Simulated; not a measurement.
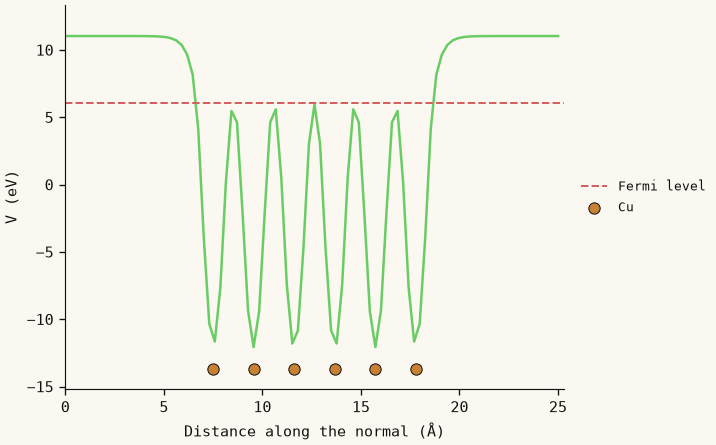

Describe the figure.

Plane-averaged electrostatic potential energy of an electron across the slab; circles at the bottom mark the heights of the atoms (positions after relaxation). System: a (111) slab cut from Cu (Fm-3m), 6 atoms in the cell. DFT PBEsol, scalar-relativistic, plane waves, PAW, no spin polarisation, 15×15×1 k mesh, Gaussian smearing of 0.1 eV.

The work function is 5.00 eV, the same on both faces. The two vacuum levels agree, so the slab has no net dipole along its normal. The outermost atoms are 10.3 Å apart, which leaves 15.0 Å of vacuum in a cell 25.3 Å high.

Cost: the PBEsol relaxation behind this (6 atoms in its input) needed 51 s of wall time on one thread of Intel Xeon 6975P-C (Granite Rapids), with a peak memory of 0.54 GiB. The host was shared, and the program was a development build.
